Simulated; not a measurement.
## Single-point calculation, with input and output: Ge (part 2 of 2)

The same run, continued: Ge (slab, 14 atoms in the cell); DFT PBEsol, scalar-relativistic, plane waves, PAW, no spin polarisation; cutoff 420 eV, 9×5×1 k-mesh, Gaussian smearing of 0.1 eV. The structure derives from a Materials Project entry. It belongs to a series of runs on one base structure; here: (1 0 1) slab cut from the bulk.

Geometry of the input (Å; fractional positions):
```
3.9970  0.0000  0.0000
-1.9985  7.4494  0.0000
0.0000  0.0000  25.6026
Ge 0.5606  0.1213  0.2929
Ge 0.0473  0.0946  0.3479
Ge 0.3153  0.6306  0.3679
Ge 0.9006  0.8012  0.3927
Ge 0.1686  0.3372  0.4127
Ge 0.6553  0.3105  0.4676
Ge 0.9233  0.8465  0.4876
Ge 0.5086  0.0171  0.5124
Ge 0.7766  0.5531  0.5324
Ge 0.2632  0.5264  0.5873
Ge 0.5312  0.0624  0.6073
Ge 0.1165  0.2331  0.6321
Ge 0.3845  0.7690  0.6521
Ge 0.8712  0.7424  0.7071
```

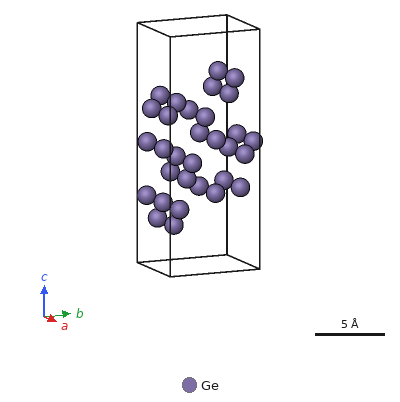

**Figure 1.** The structure as given in the input (spheres-only view of the 2 × 1 repeat of the cell, with the vacuum cut short, seen slightly off an axis).

### What the program printed, continued
```
SCF iter   1: F=—  HF=-59543.443465 eV  |F-HF|=—  |Δ(HF+E_count)|=         —  Δρ=2.78e-3  dr2=1.67e-1  ethr=1.77e-3  p=0.000 e·Å  D=1.54e-13 V/Å  ΔV_dip=-0.00 eV  dr2_dipole=1.09e-12  V_vac-E_F(+/−)=4.78/4.78 eV  ⟨swp⟩=6.0  Hψ=9761  notcnv=0  defer=69
efield: sawtooth ramp at fractional position 0.9800 (placed from the atoms, in the widest stretch of the axis that holds none; the zero of the levels goes with the place), width 0.0400; the density the first Hamiltonian is built on has a dipole p = 0.000 e·Å; the dipole correction subtracts the counter field D = 1.54e-13 V/Å, which shifts the + side's vacuum level by -0.00 eV against the − side's; the planar-averaged density in the ramp window peaks in size at 2.7e-5 e/Å³
preconditioner: auto → LDOS  [metal: Δε(μ)=0.034 eV  Ē_g=21.871 eV  σ=0.100 eV  W_gap=0.19  n_scr=144 (ndim 8)  ℏωp=18.8 eV  f_vac=0.540  D(μ)=6.11/eV (n_scr^D=22)  β→1.0]
SCF iter   2: F=—  HF=-59543.418538 eV  |F-HF|=—  |Δ(HF+E_count)|=   2.49e-2  Δρ=1.04e-3  dr2=9.88e-3  ethr=8.51e-5  p=0.000 e·Å  D=2.16e-6 V/Å  ΔV_dip=-0.00 eV  dr2_dipole=2.84e-7  V_vac-E_F(+/−)=4.77/4.77 eV  ⟨swp⟩=3.0  Hψ=5530  notcnv=0  defer=182
SCF iter   3: F=—  HF=-59543.417068 eV  |F-HF|=—  |Δ(HF+E_count)|=   1.47e-3  Δρ=7.10e-4  dr2=5.21e-3  ethr=5.04e-6  p=-0.000 e·Å  D=-2.95e-6 V/Å  ΔV_dip=0.00 eV  dr2_dipole=2.18e-7  V_vac-E_F(+/−)=4.76/4.76 eV  ⟨swp⟩=2.0  Hψ=4727  notcnv=0  defer=182
SCF iter   4: F=—  HF=-59543.414377 eV  |F-HF|=—  |Δ(HF+E_count)|=   2.69e-3  Δρ=2.27e-4  dr2=8.86e-4  ethr=2.66e-6  p=-0.000 e·Å  D=-2.67e-6 V/Å  ΔV_dip=0.00 eV  dr2_dipole=7.75e-8  V_vac-E_F(+/−)=4.76/4.76 eV  ⟨swp⟩=2.0  Hψ=4713  notcnv=0  defer=182
SCF iter   5: F=—  HF=-59543.414161 eV  |F-HF|=—  |Δ(HF+E_count)|=   2.16e-4  Δρ=6.35e-5  dr2=6.46e-5  ethr=4.52e-7  p=-0.000 e·Å  D=-5.91e-7 V/Å  ΔV_dip=0.00 eV  dr2_dipole=5.39e-9  V_vac-E_F(+/−)=4.76/4.76 eV  ⟨swp⟩=3.0  Hψ=4972  notcnv=0  defer=182
SCF iter   6: F=—  HF=-59543.414102 eV  |F-HF|=—  |Δ(HF+E_count)|=   5.94e-5  Δρ=1.54e-5  dr2=8.07e-6  ethr=3.29e-8  p=-0.000 e·Å  D=-3.32e-7 V/Å  ΔV_dip=0.00 eV  dr2_dipole=1.44e-9  V_vac-E_F(+/−)=4.76/4.76 eV  ⟨swp⟩=2.0  Hψ=4728  notcnv=0  defer=178
SCF iter   7: F=—  HF=-59543.414102 eV  |F-HF|=—  |Δ(HF+E_count)|=   2.85e-8  Δρ=5.29e-6  dr2=4.83e-7  ethr=4.12e-9  p=-0.000 e·Å  D=-5.74e-8 V/Å  ΔV_dip=0.00 eV  dr2_dipole=8.61e-12  V_vac-E_F(+/−)=4.76/4.76 eV  ⟨swp⟩=2.0  Hψ=2917  notcnv=0  defer=174
SCF iter   8: F=-59543.414102 eV  HF=-59543.414102 eV  |F-HF|=1.80e-8  |Δ(HF+E_count)|=   4.60e-8  Δρ=1.97e-6  dr2=5.55e-8  ethr=5.10e-11  p=-0.000 e·Å  D=-1.31e-8 V/Å  ΔV_dip=0.00 eV  dr2_dipole=5.19e-12  V_vac-E_F(+/−)=4.76/4.76 eV  ⟨swp⟩=18.5  Hψ=21428  notcnv=0
SCF 1 converged in 8 iterations: F = -59543.414102 eV  dr2 = 5.55e-8
  greatest PAW one-centre occupation: 0.998 electrons in one spin orbital (limit 2), on the Ge atom at site 13 (counted from 0), in its partial waves of l = 2
WARN: The output density's exchange-correlation potential varies sharply where the density is thin. Do not read a vacuum level from v_tot or v_xc, or from such a field of the output density. On a cell that repeats whose density bears no net charge and no dipole along the vacuum's axis use v_es (v_loc + v_h of the components); under efield.dipole_correction with no amplitude use v_es + v_field, which holds any external_charges[].barrier, or the levels of the report's work_function block, which leave it out; under a non-zero efield.amplitude the vacuum is tilted and has no level; on a cell that repeats and bears such a dipole with no correction it is tilted too, and efield.dipole_correction with no amplitude gives each side of its ramp a level where efield: is served; in a cell that repeats whose density bears a net charge (total_charge, or a fill off its count) it is curved and has none; of a slab under crystal.periodic whose density bears no net charge use v_es, which has a level on each side, short of where the two are joined; of another it falls or rises all the way out and has none; of a slab beside external_charges read slab_vacuum_level instead, which it has where they leave it neutral. The grid or the basis barely resolves most such structure, and the values can differ between equally converged runs; as a rule a tighter scf.convergence.dr2_threshold does not remove it. Where the density itself ripples (under the LDA too) a higher basis.ecutwfc lessens it. The files hold the spikes' plane waves up to the density's cutoff. Files: v_tot_of_output_density and the like, and their columns of v_z.tsv (output.write_potential); v_xc_of_output_density and the like, and their columns of v_comp_z.tsv (output.write_potential_components). Measured: with its Gaussian average of σ = 0.25 Å subtracted twice, the exchange-correlation potential is over 0.1 eV at 7 of the grid points where the equally averaged density (valence and model cores) is under 1e-3 e/Å³, and 0.161 eV at the most among them, at an averaged density of 8.6e-9 e/Å³. See output.write_potential in the manual, Limitations
SCF converged after 8 iterations
Free energy (F): -59543.414102 eV
Harris-Foulkes:  -59543.414102 eV  (|F-HF|=1.80e-8)
Internal energy: -59543.381289 eV  (E = F + TS)
E sigma→0 (E₀):  -59543.397695 eV
Entropy (-TS):   -0.032813 eV (-2.344 meV/atom)
Fermi energy:    0.617258 eV
Dipole field:    D = 0.000002 V/Å  (p = 0.000007 e·Å, saw-weighted, corrected)
Work function:   Φ+ = 4.7592 eV   Φ− = 4.7592 eV
Levels:          The Fermi level and band energies are counted from a zero that moves with the ramp; work functions are not
--- Per-component energies (eV) ---
  E_band       = -3568.403715
  E_kinetic    = 1552.652397
  E_local      = -201909.616737  (includes V_loc(G=0)·N_el)
  E_nonlocal   = 5868.455561
  E_hartree    = 98088.388783
  E_xc         = -1044.020577
  E_vxc        = -898.115040  (∫ρ·V_xc dr)
  E_paw        = -27692.536188  (= ΣΔE_a)
  E_vpaw       = -4358.602897  (= ΣTr[D̂ρ^β])
  E_aug_tail   = 0.004543  (compensation charges beyond the density's cutoff)
  E_efield     = 0.000000  (sawtooth field / dipole correction)
  E_vefield    = 0.000000  (∫n·V_field dr)
  E_ewald      = 65580.439822
  E_core_change = 12.851107  (= ΣΔE_core)
  E_smearing   = -0.032813  (= −TS)
  E_closure    = -0.000000  (closes the sum)
  Σ components = -59543.414102   (vs F -59543.414102, Δ=0.00e0)
--- Forces (eV/Å), atoms counted from 1 ---
  atom   1  Ge     0.00053909     0.02360247    -0.38198582
  atom   2  Ge    -0.00048779    -0.07875716     0.21126577
  atom   3  Ge    -0.00065102     0.03406017    -0.17282902
  atom   4  Ge    -0.00186691    -0.17807433     0.03603509
  atom   5  Ge    -0.00192128     0.25113977     0.10037325
  atom   6  Ge     0.00132410    -0.14877994     0.20563290
  atom   7  Ge     0.00534560    -0.21523535     0.10758217
  atom   8  Ge    -0.00534564     0.21523371    -0.10758023
  atom   9  Ge    -0.00132406     0.14878134    -0.20563384
  atom  10  Ge     0.00192140    -0.25113883    -0.10037213
  atom  11  Ge     0.00186680     0.17807240    -0.03603544
  atom  12  Ge     0.00065108    -0.03405866     0.17282919
  atom  13  Ge     0.00048775     0.07875674    -0.21126964
  atom  14  Ge    -0.00053905    -0.02360190     0.38198780
  max |Σ_I F_I| component: 4.22e-7 eV/Å
--- Stress (GPa, compression-positive) ---
       -0.086249      -0.001176       0.003306
       -0.001176      -0.323213       0.078014
        0.003306       0.078014       0.529402
  P = ⅓ Tr σ = 0.0400 GPa (0.400 kbar)
--- Band table (eV; the first three rows and the last of 23) ---
  k-point 0: bands = ["-23.9690", "-23.9665", "-23.9539", "-23.9536", "-23.9518", "-23.9412", "-23.9370", "-23.9342", "-23.9083", "-23.9023", "-23.8930", "-23.8927", "-23.8812", "-23.8751", "-23.8748", "-23.8682", "-23.8655", "-23.8618", "-23.8568", "-23.8421", "-23.8338", "-23.8325", "-23.8304", "-23.8211", "-23.8065", "-23.8054", "-23.7954", "-23.7885", "-23.7868", "-23.7772", "-23.7542", "-23.7522", "-23.7502", "-23.7455", "-23.7358", "-23.7316", "-23.7252", "-23.7174", "-23.7103", "-23.7085", "-23.6914", "-23.6840", "-23.6839", "-23.6833", "-23.6798", "-23.6588", "-23.6575", "-23.6545", "-23.6540", "-23.6293", "-23.5472", "-23.5471", "-23.5149", "-23.5148", "-23.5116", "-23.5109", "-23.4969", "-23.4959", "-23.4927", "-23.4921", "-23.4844", "-23.4840", "-23.4713", "-23.4713", "-23.4544", "-23.4543", "-23.4506", "-23.4506", "-23.4238", "-23.4237", "-11.5625", "-10.8586", "-9.9951", "-9.7091", "-9.4302", "-9.1683", "-8.9604", "-6.4527", "-6.3958", "-6.2909", "-5.7862", "-4.8848", "-2.9972", "-2.4901", "-2.2615", "-1.4565", "-1.3493", "-1.3440", "-0.8342", "-0.7529", "-0.6711", "-0.5582", "-0.4607", "-0.4367", "-0.0777", "0.1574", "0.5272", "0.8308", "0.8579", "1.2961", "1.6328", "1.6837", "1.7912", "2.1243", "2.2423", "2.3331", "2.7809", "2.8063", "3.2985", "3.8140", "3.8772", "4.1636", "4.2557", "4.5703", "5.0011", "5.0572", "5.1151", "5.7120"]
  k-point 1: bands = ["-23.9703", "-23.9648", "-23.9559", "-23.9535", "-23.9528", "-23.9424", "-23.9378", "-23.9338", "-23.9099", "-23.8950", "-23.8930", "-23.8927", "-23.8822", "-23.8752", "-23.8719", "-23.8689", "-23.8659", "-23.8621", "-23.8569", "-23.8436", "-23.8401", "-23.8348", "-23.8274", "-23.8156", "-23.8068", "-23.8051", "-23.7952", "-23.7908", "-23.7854", "-23.7716", "-23.7546", "-23.7527", "-23.7490", "-23.7422", "-23.7372", "-23.7312", "-23.7258", "-23.7167", "-23.7164", "-23.7059", "-23.6991", "-23.6915", "-23.6866", "-23.6778", "-23.6744", "-23.6637", "-23.6580", "-23.6508", "-23.6463", "-23.6301", "-23.5476", "-23.5474", "-23.5152", "-23.5146", "-23.5145", "-23.5145", "-23.5063", "-23.5057", "-23.4854", "-23.4847", "-23.4793", "-23.4787", "-23.4721", "-23.4720", "-23.4537", "-23.4536", "-23.4511", "-23.4511", "-23.4239", "-23.4239", "-11.4703", "-10.7780", "-10.1706", "-9.9513", "-9.6523", "-9.1030", "-8.5738", "-6.9689", "-6.2790", "-5.7520", "-5.3240", "-4.8181", "-3.1981", "-2.9435", "-2.1584", "-1.6653", "-1.6515", "-1.3780", "-1.0868", "-0.8817", "-0.8768", "-0.4872", "-0.4564", "-0.3775", "0.0895", "0.1380", "0.5311", "0.6947", "0.8462", "1.1921", "1.5084", "1.8043", "2.0532", "2.2141", "2.2994", "2.5511", "2.8227", "3.0945", "3.8903", "3.9658", "4.0556", "4.2140", "4.4442", "4.6693", "4.9216", "5.0516", "5.2927", "5.4909"]
  k-point 2: bands = ["-23.9714", "-23.9629", "-23.9580", "-23.9537", "-23.9531", "-23.9490", "-23.9391", "-23.9269", "-23.9136", "-23.8929", "-23.8927", "-23.8850", "-23.8841", "-23.8766", "-23.8703", "-23.8662", "-23.8636", "-23.8624", "-23.8562", "-23.8517", "-23.8452", "-23.8359", "-23.8262", "-23.8083", "-23.8073", "-23.8047", "-23.7950", "-23.7933", "-23.7833", "-23.7616", "-23.7564", "-23.7528", "-23.7473", "-23.7384", "-23.7357", "-23.7316", "-23.7279", "-23.7241", "-23.7159", "-23.7099", "-23.7066", "-23.6967", "-23.6877", "-23.6727", "-23.6689", "-23.6685", "-23.6593", "-23.6450", "-23.6405", "-23.6313", "-23.5481", "-23.5479", "-23.5202", "-23.5199", "-23.5142", "-23.5140", "-23.5135", "-23.5129", "-23.4796", "-23.4792", "-23.4736", "-23.4731", "-23.4731", "-23.4727", "-23.4527", "-23.4526", "-23.4520", "-23.4520", "-23.4242", "-23.4242", "-11.1984", "-10.7736", "-10.5024", "-10.1189", "-9.8361", "-9.1232", "-8.1529", "-7.3071", "-6.0180", "-5.2160", "-4.8797", "-4.0207", "-3.8039", "-3.3454", "-2.7784", "-2.6493", "-1.8332", "-1.6127", "-1.2086", "-1.0397", "-0.5177", "-0.4472", "-0.1187", "-0.1121", "0.0520", "0.2720", "0.3541", "0.5503", "0.6972", "1.2186", "1.3641", "1.6975", "2.0499", "2.4292", "2.5363", "2.7112", "2.9336", "3.1964", "4.1090", "4.3672", "4.4087", "4.7586", "4.8559", "4.8883", "5.0478", "5.2967", "5.3486", "5.3662"]
  k-point 22: bands = ["-23.9765", "-23.9649", "-23.9570", "-23.9570", "-23.9515", "-23.9488", "-23.9439", "-23.9343", "-23.9336", "-23.8982", "-23.8979", "-23.8907", "-23.8864", "-23.8765", "-23.8701", "-23.8695", "-23.8541", "-23.8405", "-23.8256", "-23.8201", "-23.8158", "-23.8152", "-23.8106", "-23.8059", "-23.8034", "-23.7955", "-23.7894", "-23.7783", "-23.7774", "-23.7750", "-23.7675", "-23.7612", "-23.7570", "-23.7530", "-23.7377", "-23.7307", "-23.7286", "-23.7263", "-23.7194", "-23.7135", "-23.7047", "-23.7011", "-23.6998", "-23.6906", "-23.6905", "-23.6602", "-23.6548", "-23.6396", "-23.6314", "-23.6195", "-23.5355", "-23.5354", "-23.5262", "-23.5260", "-23.5238", "-23.5235", "-23.5101", "-23.5099", "-23.4985", "-23.4981", "-23.4769", "-23.4767", "-23.4668", "-23.4667", "-23.4605", "-23.4604", "-23.4502", "-23.4501", "-23.4107", "-23.4107", "-10.1048", "-9.5980", "-9.1253", "-8.7835", "-8.4388", "-7.7967", "-7.7111", "-7.3110", "-7.3030", "-7.2733", "-6.9866", "-6.5752", "-5.8397", "-5.0906", "-3.2775", "-2.9989", "-2.6897", "-2.6024", "-2.3801", "-1.8622", "-1.6301", "-1.2514", "-1.1585", "-1.0815", "-1.0678", "-0.3774", "-0.2118", "0.2635", "0.5252", "0.9572", "1.0053", "2.2137", "2.4104", "2.5126", "2.6576", "3.1720", "3.6878", "4.1235", "4.3864", "4.5284", "4.6048", "4.7070", "4.7939", "5.0806", "5.4505", "5.6422", "5.6861", "6.0215"]
```

### Key numbers

```tsv
quantity	value
outcome	converged
electrons treated	196
free energy	−59543.4141 eV
work function, top face	4.76 eV
work function, bottom face	4.76 eV
Fermi energy	0.617 eV
gap on the k-point mesh	none (metallic)
work function (upper face)	4.76 eV
largest force (length of the vector)	0.383 eV/Å
hardware	1 thread of AMD EPYC (Zen 3), 32 GiB of memory available, shared host
wall time	5.7 min
peak memory	1.7 GiB
```

### Remarks

The program warns: the k-point mesh lowers the symmetry that the run can use; the exchange-correlation potential is rough where the density is thin.
